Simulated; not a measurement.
# Geometry relaxation of HfTe2 (part 1 of 2)

System: HfTe2 (slab, 6 atoms in the cell).
Method: DFT PBE+D3(BJ), scalar-relativistic, plane waves, PAW, PAW set soft_1, no spin polarisation.

The structure derives from a Materials Project entry. The input holds or restrains some coordinates. Forces given for the steps count only the free coordinates.

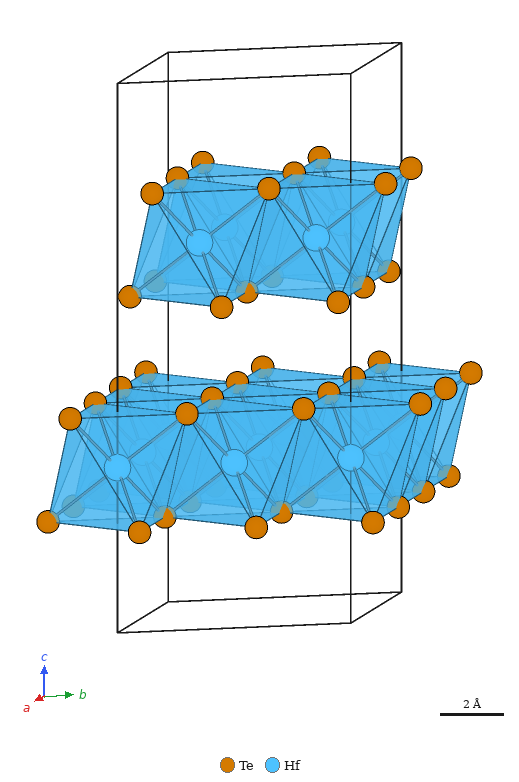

Fig. 1: The starting structure (polyhedral view of the 2 × 2 repeat of the cell, with the vacuum cut short, seen slightly off an axis; polyhedra are completed across the faces of the cell). An atom can appear more than once, as a periodic image.

## Input file
```yaml
crystal:
  lattice:
    - [3.9029809388, 0.0, 0.0]
    - [-1.9514904694, 3.3800806435, 0.0]
    - [0.0, 0.0, 24.6851091357]
  atoms:
    - { symbol: Te, position: [0.6666666667, 0.3333333333, 0.1822961355] }
    - { symbol: Hf, position: [0.0, 0.0, 0.2550556503] }
    - { symbol: Te, position: [0.3333333333, 0.6666666667, 0.3273705889] }
    - { symbol: Te, position: [0.5, 1.0, 0.4669849474] }
    - { symbol: Hf, position: [-0.1666666667, 0.6666666667, 0.5393044255] }
    - { symbol: Te, position: [0.1666666667, 1.3333333333, 0.6120622982] }
basis:
  ecutwfc: 420
kpoints:
  mp_grid: { grid: [9, 9, 1] }
hamiltonian:
  xc: pbe
  pseudopotentials: { kind: paw, paw: { folder: soft_1 } }
  dispersion: d3bj
scf:
  occupations: { method: gaussian, width: 0.1 }
output:
  forces: true
  eigenvalues: true
relax:
  adjacent_minimum: "off"
  f_tol: 0.003
  max_steps: 20
  constraints: [{ site: 0 }, { sites: [1, 2, 3, 4, 5], fix: xy }]
efield:
  axis: 3
  dipole_correction: true
  ramp_width: 0.04
```

Run on 1 thread of Arm Neoverse V2, 24 GiB of memory available, shared host.

Launched with:
```bash
dft run input.yaml --threads 1 --pin off --max-ram 3072MiB --backend cpu --events-out ev --progress --plain --runs-dir out
```

## Output
```
Engine: dft, aarch64-unknown-linux-gnu
Pseudopotentials: kind: paw
Pseudopotential: Te, paw, valence charge 16, recommended cutoff 420 eV (normal), [file]
Pseudopotential: Hf, paw, valence charge 26, recommended cutoff 420 eV (normal), [file]
Functional definition: PBE
  parameter kappa = 0.804
  parameter beta = 0.06672455060314922
  exchange = pbe_x(kappa = kappa, mu = beta*pi^2/3)
  correlation = pbe_c(beta = beta)
Crystal: 6 atoms, lattice volume = 325.656 Å³
Basis set: ecut = 420 eV, 6455 PW (Γ), exchange–correlation on 54×54×360 points (8 copies of the dense FFT grid, shifted against one another)
Bands: 70, of which v1, the nominal top of the filled ones, is band 58 counted from 1 (57 counted from 0)
Symmetry: 2 space group operations
k-points: 25 of 81 (time reversal used)
Non-local potential: Te, projectors of the file, l = 0: 2, l = 1: 2, l = 2: 2, l = 3: 1
Non-local potential: Hf, projectors of the file, l = 0: 3, l = 1: 2, l = 2: 2, l = 3: 3
PAW form: soft (Blöchl's): semilocal exchange-correlation on the pseudo side does not see the compensation charge
PAW one-centre angular grid: Te, 590 points (default); XC on 64 Gauss nodes
PAW one-centre angular grid: Hf, 590 points (default); XC on 64 Gauss nodes
Initial density: superposition of atomic densities (neutral atoms: chi_scale 0, normalization atom)
Initial wavefunctions: pseudopotential atomic-orbital guess
Functional: x = pbe(κ = 0.804, μ = 0.2195149727645171), c = pbe(β = 0.06672455060314922)
iter 1 solved again at ethr=1.78e-3 eV; its pass at ethr=3.10e-3 eV (dr2=2.06e0 eV) is discarded
SCF iter   1: F=—  HF=-59372.100383 eV  |F-HF|=—  |Δ(HF+E_count)|=         —  Δρ=2.11e-2  dr2=2.06e0  ethr=1.78e-3  p=-0.000 e·Å  D=-7.08e-9 V/Å  ΔV_dip=0.00 eV  dr2_dipole=1.41e-8  V_vac-E_F(+/−)=5.58/5.58 eV  ⟨swp⟩=1.2  Hψ=9021  notcnv=0
efield: sawtooth ramp at fractional position 0.8772 (placed from the atoms, in the widest stretch of the axis that holds none; the zero of the levels goes with the place), width 0.0400; the density the first Hamiltonian is built on has a dipole p = -0.000 e·Å; the dipole correction subtracts the counter field D = -7.08e-9 V/Å, which shifts the + side's vacuum level by +0.00 eV against the − side's; the planar-averaged density in the ramp window peaks in size at 8.5e-7 e/Å³
preconditioner: auto → LDOS  [metal: Δε(μ)=0.046 eV  Ē_g=11.171 eV  σ=0.100 eV  W_gap=0.25  n_scr=84 (ndim 8)  ℏωp=15.9 eV  f_vac=0.438  D(μ)=1.04/eV (n_scr^D=4)  β→1.0]
SCF iter   2: F=—  HF=-59372.141119 eV  |F-HF|=—  |Δ(HF+E_count)|=   4.07e-2  Δρ=1.57e-2  dr2=1.35e0  ethr=1.77e-3  p=0.000 e·Å  D=2.42e-5 V/Å  ΔV_dip=-0.00 eV  dr2_dipole=3.06e-5  V_vac-E_F(+/−)=4.18/4.18 eV  ⟨swp⟩=4.0  Hψ=4878  notcnv=0  defer=75
SCF iter   3: F=—  HF=-59371.666840 eV  |F-HF|=—  |Δ(HF+E_count)|=   4.74e-1  Δρ=4.41e-3  dr2=8.15e-2  ethr=1.16e-3  p=0.000 e·Å  D=8.09e-5 V/Å  ΔV_dip=-0.00 eV  dr2_dipole=2.19e-10  V_vac-E_F(+/−)=4.87/4.87 eV  ⟨swp⟩=3.0  Hψ=3564  notcnv=0  defer=126
SCF iter   4: F=—  HF=-59371.630800 eV  |F-HF|=—  |Δ(HF+E_count)|=   3.60e-2  Δρ=1.57e-3  dr2=1.23e-2  ethr=7.03e-5  p=-0.000 e·Å  D=-2.55e-5 V/Å  ΔV_dip=0.00 eV  dr2_dipole=2.29e-7  V_vac-E_F(+/−)=4.84/4.84 eV  ⟨swp⟩=2.0  Hψ=3285  notcnv=0  defer=140
SCF iter   5: F=—  HF=-59371.627695 eV  |F-HF|=—  |Δ(HF+E_count)|=   3.10e-3  Δρ=4.22e-4  dr2=7.39e-4  ethr=1.06e-5  p=0.000 e·Å  D=2.87e-6 V/Å  ΔV_dip=-0.00 eV  dr2_dipole=4.50e-8  V_vac-E_F(+/−)=4.77/4.77 eV  ⟨swp⟩=2.0  Hψ=2823  notcnv=0  defer=140
SCF iter   6: F=—  HF=-59371.627884 eV  |F-HF|=—  |Δ(HF+E_count)|=   1.89e-4  Δρ=1.29e-4  dr2=3.22e-5  ethr=6.37e-7  p=0.000 e·Å  D=2.57e-6 V/Å  ΔV_dip=-0.00 eV  dr2_dipole=8.12e-10  V_vac-E_F(+/−)=4.78/4.78 eV  ⟨swp⟩=2.4  Hψ=2126  notcnv=0  defer=140
SCF iter   7: F=—  HF=-59371.627936 eV  |F-HF|=—  |Δ(HF+E_count)|=   5.19e-5  Δρ=4.30e-5  dr2=2.46e-6  ethr=2.77e-8  p=0.000 e·Å  D=5.80e-6 V/Å  ΔV_dip=-0.00 eV  dr2_dipole=6.68e-11  V_vac-E_F(+/−)=4.78/4.78 eV  ⟨swp⟩=2.6  Hψ=2958  notcnv=0  defer=140
SCF iter   8: F=—  HF=-59371.627943 eV  |F-HF|=—  |Δ(HF+E_count)|=   7.11e-6  Δρ=7.57e-6  dr2=2.42e-7  ethr=2.12e-9  p=0.000 e·Å  D=2.55e-6 V/Å  ΔV_dip=-0.00 eV  dr2_dipole=1.29e-12  V_vac-E_F(+/−)=4.78/4.78 eV  ⟨swp⟩=2.0  Hψ=2669  notcnv=0  defer=140
SCF iter   9: F=-59371.627943 eV  HF=-59371.627943 eV  |F-HF|=4.69e-9  |Δ(HF+E_count)|=   9.30e-8  Δρ=1.85e-6  dr2=2.29e-8  ethr=1.94e-10  p=0.000 e·Å  D=6.30e-6 V/Å  ΔV_dip=-0.00 eV  dr2_dipole=5.78e-11  V_vac-E_F(+/−)=4.78/4.78 eV  ⟨swp⟩=13.8  Hψ=9662  notcnv=0
SCF 1 converged in 9 iterations: F = -59371.627943 eV  dr2 = 2.29e-8
  greatest PAW one-centre occupation: 0.998 electrons in one spin orbital (limit 2), on the Hf atom at site 4 (counted from 0), in its partial waves of l = 0
relax step   1: F+E_penalty+E_count = -59371.62794280 eV  Δ(F+E_penalty+E_count) = +0.000e0 eV  max|allowed force component| = 3.712e-2 eV/Å  Δτ_max = 0.0000 Å  (9 SCF iters, dr2 threshold 2.25e-7 eV, accepted)
Initial density: handed on by an earlier stage of this run
Initial wavefunctions: those handed on with the density
iter 1 solved again at ethr=7.08e-6 eV; its pass at ethr=3.10e-3 eV (dr2=8.21e-3 eV) is discarded
SCF iter   1: F=—  HF=-59371.628169 eV  |F-HF|=—  |Δ(HF+E_count)|=         —  Δρ=1.84e-3  dr2=7.72e-3  ethr=7.08e-6  p=0.000 e·Å  D=4.91e-6 V/Å  ΔV_dip=-0.00 eV  dr2_dipole=1.34e-4  V_vac-E_F(+/−)=4.78/4.78 eV  ⟨swp⟩=3.0  Hψ=5399  notcnv=0  defer=144
efield: sawtooth ramp at fractional position 0.8772 (handed on by an earlier solve), width 0.0400; the density the first Hamiltonian is built on has a dipole p = 0.000 e·Å; the dipole correction subtracts the counter field D = 4.91e-6 V/Å, which shifts the + side's vacuum level by -0.00 eV against the − side's; the planar-averaged density in the ramp window peaks in size at 3.5e-6 e/Å³
preconditioner: auto → LDOS  [metal: Δε(μ)=0.050 eV  Ē_g=11.431 eV  σ=0.100 eV  W_gap=0.28  n_scr=84 (ndim 8)  ℏωp=15.9 eV  f_vac=0.451  D(μ)=2.30/eV (n_scr^D=8)  β→1.0]
SCF iter   2: F=—  HF=-59371.628630 eV  |F-HF|=—  |Δ(HF+E_count)|=   4.61e-4  Δρ=7.59e-4  dr2=2.06e-3  ethr=6.65e-6  p=-0.002 e·Å  D=-1.03e-3 V/Å  ΔV_dip=0.03 eV  dr2_dipole=1.18e-5  V_vac-E_F(+/−)=4.80/4.78 eV  ⟨swp⟩=2.0  Hψ=3205  notcnv=0  defer=144
SCF iter   3: F=—  HF=-59371.628291 eV  |F-HF|=—  |Δ(HF+E_count)|=   3.39e-4  Δρ=3.41e-4  dr2=6.68e-4  ethr=1.78e-6  p=0.001 e·Å  D=6.40e-4 V/Å  ΔV_dip=-0.02 eV  dr2_dipole=4.58e-5  V_vac-E_F(+/−)=4.77/4.78 eV  ⟨swp⟩=2.0  Hψ=3075  notcnv=0  defer=144
SCF iter   4: F=—  HF=-59371.628161 eV  |F-HF|=—  |Δ(HF+E_count)|=   1.30e-4  Δρ=1.40e-4  dr2=5.82e-5  ethr=5.76e-7  p=0.000 e·Å  D=6.84e-5 V/Å  ΔV_dip=-0.00 eV  dr2_dipole=5.49e-7  V_vac-E_F(+/−)=4.78/4.78 eV  ⟨swp⟩=2.0  Hψ=2051  notcnv=0  defer=144
SCF iter   5: F=—  HF=-59371.628186 eV  |F-HF|=—  |Δ(HF+E_count)|=   2.53e-5  Δρ=2.56e-5  dr2=3.22e-6  ethr=5.02e-8  p=0.000 e·Å  D=3.51e-5 V/Å  ΔV_dip=-0.00 eV  dr2_dipole=8.64e-8  V_vac-E_F(+/−)=4.78/4.78 eV  ⟨swp⟩=2.0  Hψ=3053  notcnv=0  defer=144
SCF iter   6: F=—  HF=-59371.628186 eV  |F-HF|=—  |Δ(HF+E_count)|=   2.79e-7  Δρ=5.56e-6  dr2=1.52e-7  ethr=2.78e-9  p=-0.000 e·Å  D=-8.02e-6 V/Å  ΔV_dip=0.00 eV  dr2_dipole=1.10e-8  V_vac-E_F(+/−)=4.78/4.78 eV  ⟨swp⟩=2.0  Hψ=2510  notcnv=0  defer=144
SCF iter   7: F=-59371.628186 eV  HF=-59371.628186 eV  |F-HF|=6.80e-9  |Δ(HF+E_count)|=   5.14e-8  Δρ=1.72e-6  dr2=8.43e-9  ethr=7.42e-11  p=-0.000 e·Å  D=-1.18e-5 V/Å  ΔV_dip=0.00 eV  dr2_dipole=3.37e-11  V_vac-E_F(+/−)=4.78/4.78 eV  ⟨swp⟩=13.4  Hψ=8580  notcnv=0
SCF 2 converged in 7 iterations: F = -59371.628186 eV  dr2 = 8.43e-9
relax step   2: F+E_penalty+E_count = -59371.62818614 eV  Δ(F+E_penalty+E_count) = -2.433e-4 eV  max|allowed force component| = 6.357e-2 eV/Å  Δτ_max = 0.0563 Å  (7 SCF iters, dr2 threshold 8.61e-8 eV, accepted)
SCF iter   1: F=—  HF=-59371.628607 eV  |F-HF|=—  |Δ(HF+E_count)|=         —  Δρ=3.14e-4  dr2=4.36e-4  ethr=2.18e-6  p=-0.000 e·Å  D=-1.15e-5 V/Å  ΔV_dip=0.00 eV  dr2_dipole=1.09e-5  V_vac-E_F(+/−)=4.78/4.78 eV  ⟨swp⟩=3.0  Hψ=3077  notcnv=0  defer=144
efield: sawtooth ramp at fractional position 0.8772 (handed on by an earlier solve), width 0.0400; the density the first Hamiltonian is built on has a dipole p = -0.000 e·Å; the dipole correction subtracts the counter field D = -1.15e-5 V/Å, which shifts the + side's vacuum level by +0.00 eV against the − side's; the planar-averaged density in the ramp window peaks in size at 3.1e-6 e/Å³
preconditioner: auto → LDOS  [metal: Δε(μ)=0.043 eV  Ē_g=11.423 eV  σ=0.100 eV  W_gap=0.24  n_scr=84 (ndim 8)  ℏωp=15.9 eV  f_vac=0.451  D(μ)=2.32/eV (n_scr^D=8)  β→1.0]
SCF iter   2: F=—  HF=-59371.628617 eV  |F-HF|=—  |Δ(HF+E_count)|=   9.50e-6  Δρ=1.54e-4  dr2=2.67e-4  ethr=3.76e-7  p=0.000 e·Å  D=1.78e-4 V/Å  ΔV_dip=-0.00 eV  dr2_dipole=5.02e-8  V_vac-E_F(+/−)=4.78/4.78 eV  ⟨swp⟩=2.0  Hψ=3221  notcnv=0  defer=144
SCF iter   3: F=—  HF=-59371.628580 eV  |F-HF|=—  |Δ(HF+E_count)|=   3.66e-5  Δρ=5.48e-5  dr2=3.32e-5  ethr=2.30e-7  p=-0.000 e·Å  D=-6.36e-5 V/Å  ΔV_dip=0.00 eV  dr2_dipole=1.43e-7  V_vac-E_F(+/−)=4.78/4.78 eV  ⟨swp⟩=2.1  Hψ=3004  notcnv=0  defer=144
SCF iter   4: F=—  HF=-59371.628619 eV  |F-HF|=—  |Δ(HF+E_count)|=   3.95e-5  Δρ=1.28e-5  dr2=6.83e-7  ethr=2.86e-8  p=-0.000 e·Å  D=-5.96e-6 V/Å  ΔV_dip=0.00 eV  dr2_dipole=3.95e-9  V_vac-E_F(+/−)=4.78/4.78 eV  ⟨swp⟩=2.0  Hψ=2805  notcnv=0  defer=144
SCF iter   5: F=-59371.628619 eV  HF=-59371.628619 eV  |F-HF|=1.67e-8  |Δ(HF+E_count)|=   2.94e-8  Δρ=2.94e-6  dr2=4.13e-8  ethr=2.18e-10  p=-0.000 e·Å  D=-2.88e-6 V/Å  ΔV_dip=0.00 eV  dr2_dipole=1.72e-12  V_vac-E_F(+/−)=4.78/4.78 eV  ⟨swp⟩=12.2  Hψ=8528  notcnv=0
SCF 3 converged in 5 iterations: F = -59371.628619 eV  dr2 = 4.13e-8
  greatest PAW one-centre occupation: 0.998 electrons in one spin orbital (limit 2), on the Hf atom at site 1 (counted from 0), in its partial waves of l = 0
relax step   3: F+E_penalty+E_count = -59371.62861935 eV  Δ(F+E_penalty+E_count) = -4.332e-4 eV  max|allowed force component| = 2.172e-3 eV/Å  Δτ_max = 0.0103 Å  (5 SCF iters, dr2 threshold 2.53e-7 eV, accepted)
iter 1 solved again at ethr=3.57e-11 eV; its pass at ethr=3.10e-3 eV (dr2=4.14e-8 eV) is discarded
SCF iter   1: F=—  HF=-59371.628620 eV  |F-HF|=—  |Δ(HF+E_count)|=         —  Δρ=2.94e-6  dr2=4.13e-8  ethr=3.57e-11  p=-0.000 e·Å  D=-2.88e-6 V/Å  ΔV_dip=0.00 eV  dr2_dipole=1.57e-12  V_vac-E_F(+/−)=4.78/4.78 eV  ⟨swp⟩=1.0  Hψ=4250  notcnv=0
efield: sawtooth ramp at fractional position 0.8772 (handed on by an earlier solve), width 0.0400; the density the first Hamiltonian is built on has a dipole p = -0.000 e·Å; the dipole correction subtracts the counter field D = -2.88e-6 V/Å, which shifts the + side's vacuum level by +0.00 eV against the − side's; the planar-averaged density in the ramp window peaks in size at 3.0e-6 e/Å³
preconditioner: auto → LDOS  [metal: Δε(μ)=0.042 eV  Ē_g=11.423 eV  σ=0.100 eV  W_gap=0.23  n_scr=84 (ndim 8)  ℏωp=15.9 eV  f_vac=0.451  D(μ)=2.34/eV (n_scr^D=8)  β→1.0]
SCF iter   2: F=—  HF=-59371.628619 eV  |F-HF|=—  |Δ(HF+E_count)|=   1.00e-6  Δρ=2.13e-6  dr2=4.37e-8  ethr=3.56e-11  p=-0.000 e·Å  D=-1.25e-6 V/Å  ΔV_dip=0.00 eV  dr2_dipole=1.48e-11  V_vac-E_F(+/−)=4.78/4.78 eV  ⟨swp⟩=2.0  Hψ=3060  notcnv=0
SCF iter   3: F=-59371.628619 eV  HF=-59371.628619 eV  |F-HF|=5.22e-9  |Δ(HF+E_count)|=   3.20e-9  Δρ=6.89e-7  dr2=4.48e-9  ethr=7.76e-12  p=-0.000 e·Å  D=-2.62e-6 V/Å  ΔV_dip=0.00 eV  dr2_dipole=2.54e-13  V_vac-E_F(+/−)=4.78/4.78 eV  ⟨swp⟩=5.1  Hψ=7623  notcnv=0
SCF 4 converged in 3 iterations: F = -59371.628619 eV  dr2 = 4.48e-9
relax step   4: F+E_penalty+E_count = -59371.62861937 eV  Δ(F+E_penalty+E_count) = -2.101e-8 eV  max|allowed force component| = 2.188e-3 eV/Å  Δτ_max = 0.0000 Å  (3 SCF iters, accepted)
```

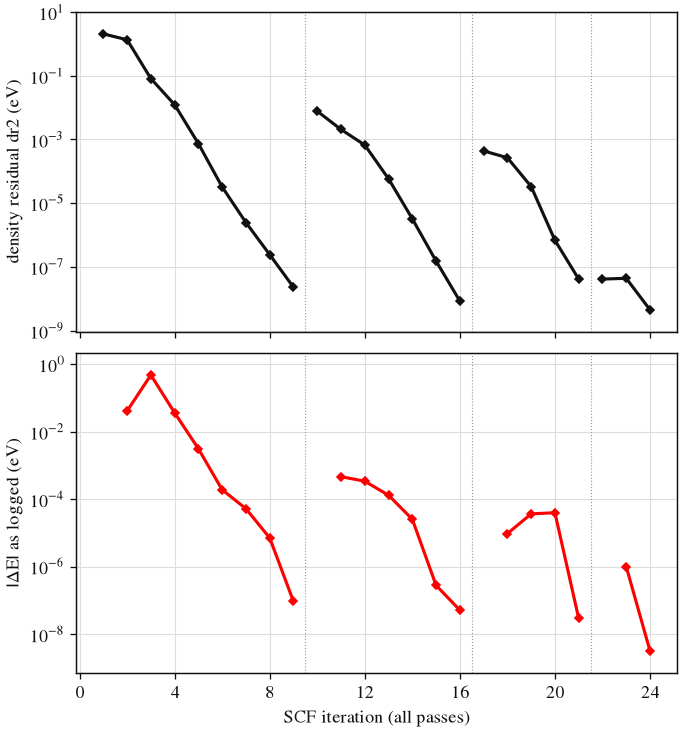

Fig. 2: Convergence of the self-consistent field: density residual dr2 and size of the energy change against the SCF iteration. The dotted lines part the SCF passes of the relaxation: geometry steps, rejected trials and re-solves on a re-selected basis. The passes take 9, 7, 5 and 3 iterations.
